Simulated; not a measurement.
Single-point calculation, with input and output: Zr16BO31 (charge −1) (part 1 of 3)

The run: single-point calculation of Zr16BO31 (defect cell, 48 atoms in the cell, total charge −1). Method and program: DFT PBE, scalar-relativistic, plane waves, PAW, spin-polarised.

The structure derives from an entry of the Crystallography Open Database.

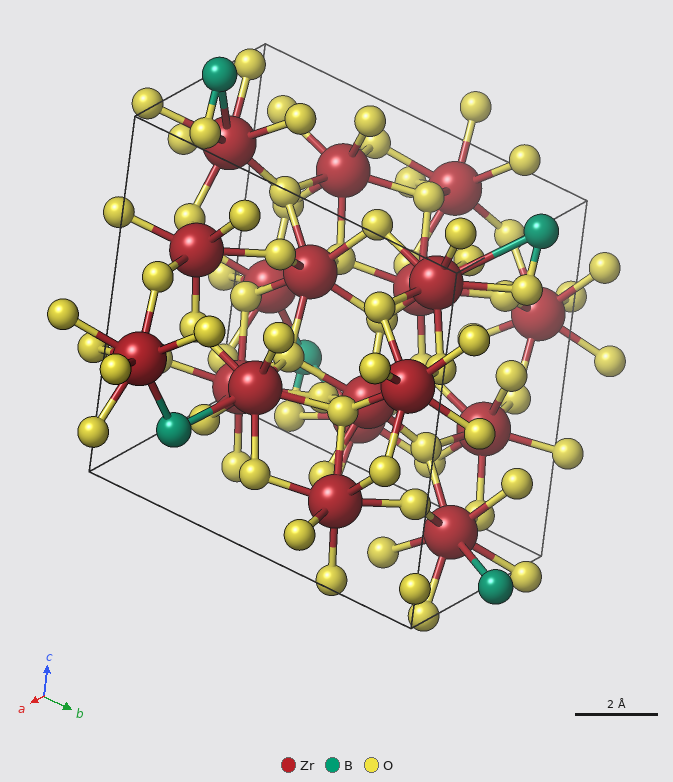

The structure (ball-and-stick view of the cell of the calculation, seen slightly off an axis; bonded neighbours outside the cell are drawn too).

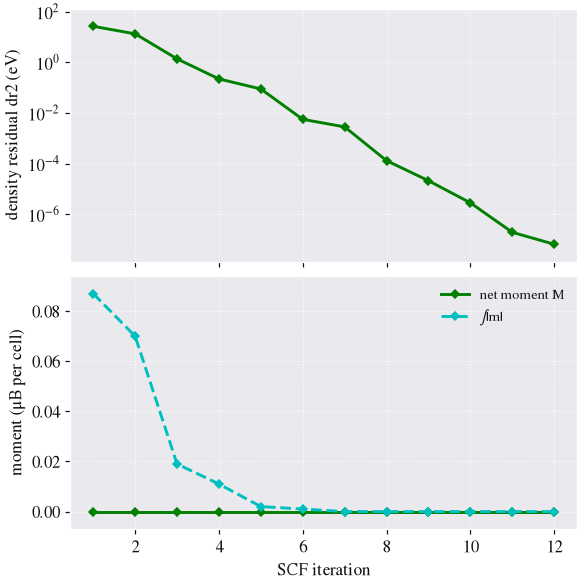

Convergence of the self-consistent field: density residual dr2 and magnetic moment against the SCF iteration. The residual falls at every step. The net moment stays at 0.0 μB per cell, and ∫|m| falls to zero.

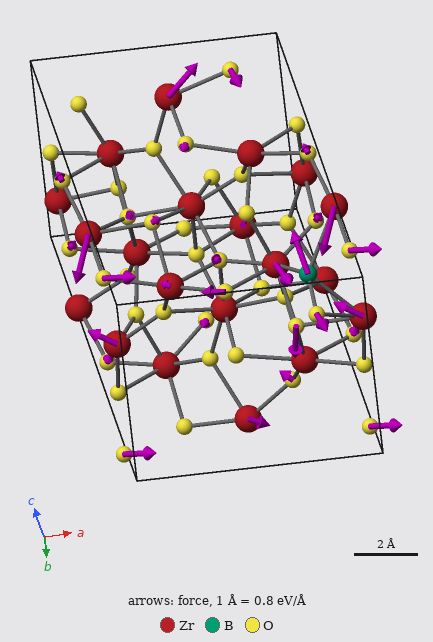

Forces on the atoms as pink arrows (ball-and-stick view of the cell of the calculation, seen at an oblique angle); the smallest are left out. The largest act on Zr9 (1.32 eV/Å); B17 (1.21 eV/Å); O33 (1.19 eV/Å); Zr11 (1.17 eV/Å), among others. Atoms are counted from 1 in the order of the input and aren't labelled in the picture. The geometry is not a stationary point of this energy.

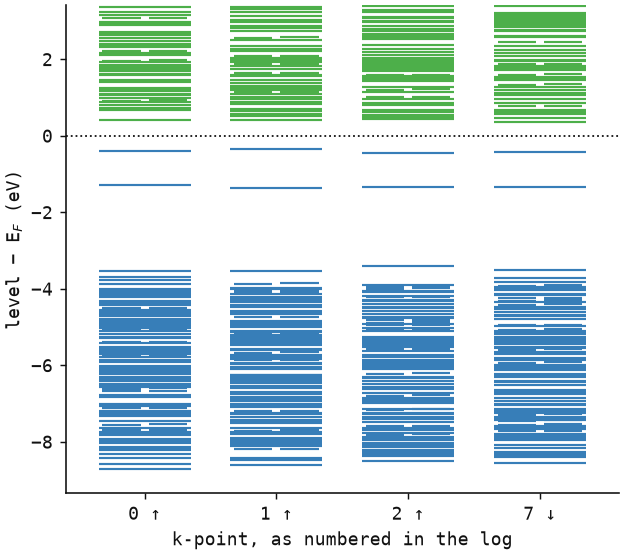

Kohn–Sham levels near the Fermi level (dotted) at the few k-points that the log prints; levels within 0.02 eV of each other stand side by side. Among these points the highest filled and lowest empty levels are 0.70 eV apart, which is the gap on the mesh.

The input that produced these results follows, with the program's output.

Input file
```yaml
crystal:
  lattice:
    - [-5.26, 5.068, 5.077]
    - [5.26, -5.068, 5.077]
    - [5.26, 5.068, -5.077]
  atoms:
    - { symbol: Zr, position: [0.7367588622, 0.3607926457, 0.341636464], spin: 0.2 }
    - { symbol: Zr, position: [0.25417969, 0.873645632, 0.3536734071] }
    - { symbol: Zr, position: [0.2445840242, 0.3619972951, 0.8530723808] }
    - { symbol: Zr, position: [0.7436342584, 0.8527762333, 0.8560703436] }
    - { symbol: Zr, position: [0.2597592758, 0.1458868955, 0.1516208316] }
    - { symbol: Zr, position: [0.7659309632, 0.6478023019, 0.1552375368] }
    - { symbol: Zr, position: [0.7574163532, 0.1446824607, 0.6380715359] }
    - { symbol: Zr, position: [0.2557910525, 0.6356243045, 0.6437550764] }
    - { symbol: Zr, position: [0.004685467, 0.1062375838, 0.3656814806], spin: 0.09 }
    - { symbol: Zr, position: [0.5166219022, 0.6184598239, 0.371653564] }
    - { symbol: Zr, position: [0.5070767486, 0.1112770066, 0.8739658051] }
    - { symbol: Zr, position: [0.0158766193, 0.6143442896, 0.8676910013] }
    - { symbol: Zr, position: [1.0165929894, 0.420209997, 0.1407925163], spin: 0.2 }
    - { symbol: Zr, position: [0.5055945953, 0.9048356977, 0.1283793945] }
    - { symbol: Zr, position: [0.493434712, 0.3917990048, 0.6318808725] }
    - { symbol: Zr, position: [0.9947886018, 0.8979622518, 0.6355516612] }
    - { symbol: B, position: [0.8187117021, 0.1676264286, 0.1546983672], spin: 0.11 }
    - { symbol: O, position: [0.4177750371, 0.7701544689, 0.2886711724] }
    - { symbol: O, position: [0.4034064361, 0.256191012, 0.7792500925] }
    - { symbol: O, position: [0.905777635, 0.7540776805, 0.7759754293] }
    - { symbol: O, position: [0.2373039715, 0.3866377421, 0.2236411411] }
    - { symbol: O, position: [0.7268428849, 0.8685616277, 0.2361776311] }
    - { symbol: O, position: [0.7326876489, 0.3821507953, 0.7255922162] }
    - { symbol: O, position: [0.2263687975, 0.8768390572, 0.7239675945] }
    - { symbol: O, position: [0.9848670751, -0.0087790388, 0.1048609534] }
    - { symbol: O, position: [0.4797937828, 0.5054085877, 0.1034537211] }
    - { symbol: O, position: [0.4954285675, 0.0203274483, 0.6171030855] }
    - { symbol: O, position: [0.9757882461, 0.4954527239, 0.5908937045] }
    - { symbol: O, position: [0.6567756512, 0.1340574424, 0.3969901536] }
    - { symbol: O, position: [0.167108072, 0.6406562259, 0.4031746174] }
    - { symbol: O, position: [0.1499375787, 0.1297558963, 0.8989116398] }
    - { symbol: O, position: [0.6514449362, 0.6258547962, 0.9001018971] }
    - { symbol: O, position: [0.7372031681, 0.3917960338, 0.1121718048] }
    - { symbol: O, position: [0.2425686476, 0.8881013239, 0.1144590411] }
    - { symbol: O, position: [0.2275508735, 0.3796783747, 0.6085638384] }
    - { symbol: O, position: [0.7373270619, 0.8960947471, 0.6309283483] }
    - { symbol: O, position: [0.5243257931, 0.3716523176, 0.3907418121] }
    - { symbol: O, position: [0.0286685801, 0.8742380025, 0.3933269162] }
    - { symbol: O, position: [0.0130337907, 0.3629692855, 0.8836169836] }
    - { symbol: O, position: [0.5090824287, 0.8583168338, 0.8735282059] }
    - { symbol: O, position: [0.275647931, 0.1360815692, 0.4047591815] }
    - { symbol: O, position: [0.7743372677, 0.6390620021, 0.4063268292] }
    - { symbol: O, position: [0.7919820881, 0.1381539869, 0.9716745552] }
    - { symbol: O, position: [0.2723156558, 0.6321137909, 0.9034566217] }
    - { symbol: O, position: [0.4639890485, 0.1272024428, 0.0929924558] }
    - { symbol: O, position: [0.9896036603, 0.6351772118, 0.1006657297] }
    - { symbol: O, position: [0.9783811821, 0.1197703763, 0.5967057186] }
    - { symbol: O, position: [0.4825704216, 0.6156737705, 0.5966844226] }
magnetization:
  spin_polarized: true
total_charge: -1
basis:
  ecutwfc: 420
  fft_grid_basis: typed
kpoints:
  mp_grid: { grid: [2, 2, 2] }
hamiltonian:
  xc: pbe
  pseudopotentials: { kind: paw }
scf:
  occupations: { method: gaussian, width: 0.05 }
output:
  forces: true
  stress: false
  eigenvalues: true
  bader: true
  write_density: true
  volumetric_format: npy
  populations: true
```

Launch command:
```bash
dft run input.yaml --threads 4 --pin off --max-ram 10240MiB --backend cpu --events-out ev --progress --plain --runs-dir out
```

Output
```
Engine: dft, x86_64-unknown-linux-gnu
Pseudopotentials: kind: paw
Pseudopotential: Zr, paw, valence charge 12, recommended cutoff 420 eV (normal), Zr.paw
Pseudopotential: B, paw, valence charge 3, recommended cutoff 420 eV (normal), B.paw
Pseudopotential: O, paw, valence charge 6, recommended cutoff 420 eV (normal), O.paw
Functional definition: PBE
  parameter kappa = 0.804
  parameter beta = 0.06672455060314922
  exchange = pbe_x(kappa = kappa, mu = beta*pi^2/3)
  correlation = pbe_c(beta = beta)
Crystal: 48 atoms, lattice volume = 541.364 Å³
Basis set: ecut = 420 eV, 10541 PW (Γ), exchange–correlation on 120×120×120 points (8 copies of the dense FFT grid, shifted against one another)
Bands: 240, of which v1, the nominal top of the filled ones, is band 191 counted from 1 (190 counted from 0)
Symmetry: 1 space group operations
Space group: P1 (ITA 1), of the structure as read, at distance tolerance 8.2e-5 Å
Magnetic group: BNS 1.1 (UNI 1), of the structure as read, at distance tolerance 8.2e-5 Å
k-points: 8
Non-local potential: Zr, projectors of the file, l = 0: 3, l = 1: 2, l = 2: 2, l = 3: 2
Non-local potential: B, projectors of the file, l = 0: 2, l = 1: 2, l = 2: 1
Non-local potential: O, projectors of the file, l = 0: 2, l = 1: 2, l = 2: 1
PAW form: soft (Blöchl's): semilocal exchange-correlation on the pseudo side does not see the compensation charge
PAW one-centre angular grid: Zr, 590 points (default); XC on 64 Gauss nodes
PAW one-centre angular grid: B, 110 points (default); XC on 64 Gauss nodes
PAW one-centre angular grid: O, 110 points (default); XC on 64 Gauss nodes
Initial density: superposition of atomic densities (chi_scale 0.1, normalization cell, long waves kept (reshape's long-wave potential 0.23 eV rms))
Starting moments: Σ|m| = 0.6 μB on 4 of 48 sites
Initial wavefunctions: pseudopotential atomic-orbital guess
Functional: x = pbe(κ = 0.804, μ = 0.2195149727645171), c = pbe(β = 0.06672455060314922)
SCF iter   1: F=—  HF=-84748.258689 eV  |F-HF|=—  |Δ(HF+E_count)|=         —  Δρ=2.90e-2 (↑2.81e-2 ↓2.90e-2)  dr2=2.66e1  dr2_m=1.33e-2  M=0.000 μB ∫|m|=0.087 μB  β_m=0.30  ethr=3.10e-3  ⟨swp⟩=4.6  Hψ=14155  notcnv=0  defer=282
Mixer restart at iter 1: flushing history
preconditioner: auto → Resta (q_TF=auto, 2.574 Å⁻¹)  ε∞=4.2  [insulator: Δε(μ)=0.956 eV  Ē_g=16.802 eV  σ=0.050 eV  W_gap=1.00  n_scr=148 (ndim 8)  ℏωp=29.9 eV  f_vac=0.000  D(μ)=0.00/eV (n_scr^D=0)  ε∞_Penn≈4.2]
spin=Collinear: Resta preconditioning applied to the charge; magnetization (m = ρ↑ − ρ↓) channel mixes plain (no charge-response kernel on spin).
SCF iter   2: F=—  HF=-84749.614892 eV  |F-HF|=—  |Δ(HF+E_count)|=    1.36e0  Δρ=2.10e-2 (↑2.04e-2 ↓2.10e-2)  dr2=1.34e1  dr2_m=6.62e-3  M=0.000 μB ∫|m|=0.070 μB  β_m=0.62  ethr=3.10e-3  ⟨swp⟩=2.0  Hψ=6034  notcnv=0  defer=702
SCF iter   3: F=—  HF=-84751.159460 eV  |F-HF|=—  |Δ(HF+E_count)|=    1.54e0  Δρ=7.49e-3 (↑7.49e-3 ↓7.41e-3)  dr2=1.38e0  dr2_m=1.16e-4  M=0.000 μB ∫|m|=0.019 μB  β_m=0.57  ethr=3.10e-3  ⟨swp⟩=2.1  Hψ=6120  notcnv=0  defer=682
SCF iter   4: F=—  HF=-84751.199395 eV  |F-HF|=—  |Δ(HF+E_count)|=   3.99e-2  Δρ=3.06e-3 (↑3.06e-3 ↓3.03e-3)  dr2=2.22e-1  dr2_m=2.84e-5  M=0.000 μB ∫|m|=0.011 μB  β_m=0.79  ethr=3.60e-4  ⟨swp⟩=2.1  Hψ=6120  notcnv=0  defer=680
SCF iter   5: F=—  HF=-84751.300761 eV  |F-HF|=—  |Δ(HF+E_count)|=   1.01e-1  Δρ=1.56e-3 (↑1.56e-3 ↓1.55e-3)  dr2=8.90e-2  dr2_m=7.40e-7  M=0.000 μB ∫|m|=0.002 μB  β_m=0.67  ethr=5.80e-5  ⟨swp⟩=2.0  Hψ=6550  notcnv=0  defer=682
SCF iter   6: F=—  HF=-84751.330645 eV  |F-HF|=—  |Δ(HF+E_count)|=   2.99e-2  Δρ=4.38e-4 (↑4.38e-4 ↓4.35e-4)  dr2=5.62e-3  dr2_m=9.79e-7  M=0.000 μB ∫|m|=0.001 μB  β_m=0.84  ethr=2.33e-5  ⟨swp⟩=2.0  Hψ=5872  notcnv=0  defer=682
SCF iter   7: F=—  HF=-84751.334213 eV  |F-HF|=—  |Δ(HF+E_count)|=   3.57e-3  Δρ=3.69e-4 (↑3.69e-4 ↓3.69e-4)  dr2=2.83e-3  dr2_m=5.21e-8  M=0.000 μB ∫|m|=0.000 μB  β_m=0.69  ethr=1.47e-6  ⟨swp⟩=3.0  Hψ=5905  notcnv=0  defer=682
SCF iter   8: F=—  HF=-84751.334025 eV  |F-HF|=—  |Δ(HF+E_count)|=   1.88e-4  Δρ=7.21e-5 (↑7.19e-5 ↓7.21e-5)  dr2=1.31e-4  dr2_m=1.09e-8  M=0.000 μB ∫|m|=0.000 μB  β_m=0.84  ethr=7.42e-7  ⟨swp⟩=2.0  Hψ=5872  notcnv=0  defer=682
SCF iter   9: F=—  HF=-84751.334135 eV  |F-HF|=—  |Δ(HF+E_count)|=   1.10e-4  Δρ=3.32e-5 (↑3.29e-5 ↓3.32e-5)  dr2=2.12e-5  dr2_m=1.12e-9  M=0.000 μB ∫|m|=0.000 μB  β_m=0.75  ethr=3.44e-8  ⟨swp⟩=3.0  Hψ=6002  notcnv=0  defer=682
SCF iter  10: F=—  HF=-84751.334133 eV  |F-HF|=—  |Δ(HF+E_count)|=   2.15e-6  Δρ=1.23e-5 (↑1.23e-5 ↓1.21e-5)  dr2=2.83e-6  dr2_m=5.70e-10  M=0.000 μB ∫|m|=0.000 μB  β_m=0.74  ethr=5.54e-9  ⟨swp⟩=2.0  Hψ=5872  notcnv=0  defer=682
SCF iter  11: F=—  HF=-84751.334133 eV  |F-HF|=—  |Δ(HF+E_count)|=   7.41e-7  Δρ=3.10e-6 (↑3.10e-6 ↓3.06e-6)  dr2=1.94e-7  dr2_m=6.46e-11  M=0.000 μB ∫|m|=0.000 μB  β_m=0.81  ethr=7.40e-10  ⟨swp⟩=2.0  Hψ=5872  notcnv=0  defer=682
SCF iter  12: F=-84751.334134 eV  HF=-84751.334134 eV  |F-HF|=2.81e-8  |Δ(HF+E_count)|=   1.93e-7  Δρ=1.83e-6 (↑1.82e-6 ↓1.83e-6)  dr2=6.54e-8  dr2_m=4.56e-12  M=0.000 μB ∫|m|=0.000 μB  ethr=2.62e-11  ⟨swp⟩=11.1  Hψ=18298  notcnv=0
SCF 1 converged in 12 iterations: F = -84751.334134 eV  dr2 = 6.54e-8
  greatest PAW one-centre occupation: 0.996 electrons in one spin orbital (limit 2), on the Zr atom at site 12 (counted from 0), in its partial waves of l = 0
WARN: the starting moments were not kept: the SCF closed with an absolute magnetisation of 4.6e-6 μB, where they sum to 0.6 μB in size (4 sites). That is at most 0.1 of that sum. Measured as dr2_m measures the in/out step, that magnetisation stands 7.4e-13 eV from none, at or under the dr2_threshold of 1.0e-7 eV: it is no larger than a step whose dr2_m would equal this threshold. The system may hold no moment; this SCF shows only that its start led to no more than that. To try another start: raise the starting moments (crystal.atoms[].spin, magnetization.per_species, magnetization.initial_magnetization, or on a non-collinear deck that types none of these the spinor_matrix: blocks that start its atoms; where the total moment is fixed, keep their sum and leave initial_magnetization as it is; typed ones take the place of any that the run laid by itself, positive ones on a crystal's lanthanoids without a Hubbard term where scf.initial_density.shell_occupations: [] is typed) or, if the notice of its spin-set hold's release reads "site moments contracting" or "site moments show no strong build", lengthen the hold (scf.mixing.spin_hold: { on: { confirm: 4 } }). Each may lead to a state that holds a moment. A second SCF, from the converged charge density, with the starting moments and any scf.initial_density.shell_occupations laid on it anew, would have followed, and was not run: the deck does not ask for one (magnetization.retry_lost_moments is false, the default). To let it run, set magnetization.retry_lost_moments: true and run the deck again, where that key's refused combinations let it; where memory then withholds it, that run's warning says so.
SCF converged after 12 iterations
Magnetization: 0.0000 μB (191.0000 up, 191.0000 down)
Absolute magnetization: 0.0000 μB (∫|ρ↑−ρ↓|, with the PAW one-centre terms)
Spin contamination: 0.0000 ħ² per cell (⟨S²⟩ above its minimum at these occupations)
Per-site moments (μB) at R_I (Å): [(-2.6195469197808016e-8, 0.8445495715261636), (-1.94026233096449e-8, 0.8731226968936251), (-7.882778265139165e-9, 0.8379977410782868), (-5.6923191217887e-9, 0.845994626152804), (-2.440321237067959e-8, 0.8449452748968744), (-3.566279100639453e-8, 0.8453077604982694), (-2.404639561030655e-8, 0.8126836771903659), (-2.7127476787621975e-8, 0.8354422922833099), (1.6313213562110623e-7, 0.8751148756976875), (-2.34490023576825e-8, 0.8362128901917665), (1.0985692453242446e-8, 0.8411937714759031), (-2.1806912655918677e-8, 0.8319345763800268), (-4.08477507874221e-8, 0.8263144312998308), (4.8979176669310845e-8, 0.8455350373254099), (-9.304849524790753e-9, 0.8410645173959216), (-1.04897987001453e-8, 0.8372215979278346), (-2.00425007694246e-7, 0.61241230503854), (9.830091380801114e-9, 0.8362128901917665), (-6.0676395442288455e-9, 0.8411937714759031), (-2.3895265210054495e-9, 0.8319345763800268), (1.2471164974298933e-7, 0.8263144312998308), (1.2393941668439691e-8, 0.8455350373254099), (-9.28567970910463e-10, 0.8410645173959216), (-9.44488358761335e-10, 0.8372215979278346), (2.6044591096511063e-9, 0.845994626152804), (-1.4634064573964946e-10, 0.8379977410782868), (-8.859511576578159e-9, 0.8715078812722645), (1.401865811299707e-7, 0.8445495715261636), (8.024642395192276e-8, 0.8126836771903659), (9.77954086644925e-8, 0.8354422922833099), (-2.4827841046447073e-9, 0.8449452748968744), (-2.788281536664552e-9, 0.8453077604982694), (1.424633130881531e-7, 0.8651798947846958), (-9.508112244193741e-10, 0.8822873743507486), (1.6147911374183827e-8, 0.8713644647826171), (-1.6844235165032478e-9, 0.8806530777313775), (9.093761908835801e-8, 0.8703666362551105), (3.404663695064396e-8, 0.8896276600229674), (6.891546452471314e-8, 0.8846077786396139), (-3.0478670653511136e-8, 0.8654017150460036), (2.3613881151797185e-8, 0.8679937076882082), (6.429404624740919e-8, 0.8779367834511994), (1.8690090611619727e-7, 0.61241230503854), (-1.9068116619523095e-9, 0.8788278108104729), (3.994942235556992e-8, 0.8612033056354037), (7.79303812370345e-8, 0.8762071400284677), (2.6066756490022198e-8, 0.8751148756976875), (6.080146648348287e-9, 0.8798286985555273)]
Free energy (F): -84751.334134 eV
Harris-Foulkes:  -84751.334134 eV  (|F-HF|=2.81e-8)
Internal energy: -84751.334134 eV  (E = F + TS)
E sigma→0 (E₀):  -84751.334134 eV
Fermi energy:    14.792215 eV
--- Per-component energies (eV) ---
  E_band       = -1153.859199
  E_kinetic    = 10909.705375
  E_local      = -18805.742937  (includes V_loc(G=0)·N_el)
  E_nonlocal   = 2718.417641
  E_hartree    = 6240.455706
  E_xc         = -4959.229120
  E_vxc        = -6081.819398  (∫ρ·V_xc dr)
  E_paw        = -52229.731784  (= ΣΔE_a)
  E_vpaw       = -2375.404961  (= ΣTr[D̂ρ^β])
  E_aug_tail   = 0.077102  (compensation charges beyond the density's cutoff)
  E_ewald      = -28625.286116
  E_smearing   = -0.000000  (= −TS)
  E_closure    = 0.000000  (closes the sum)
  E_deformation_potential = -21.166590  (in the stress; not in F)
  Σ components = -84751.334134   (vs F -84751.334134, Δ=0.00e0)
```

Cost: the run behind this (48 atoms in its input) took 3.4 min (wall time) on 4 threads of Intel Xeon Platinum 8488C (Sapphire Rapids), with a peak memory of 3.6 GiB. The host was shared, and the program was a development build.
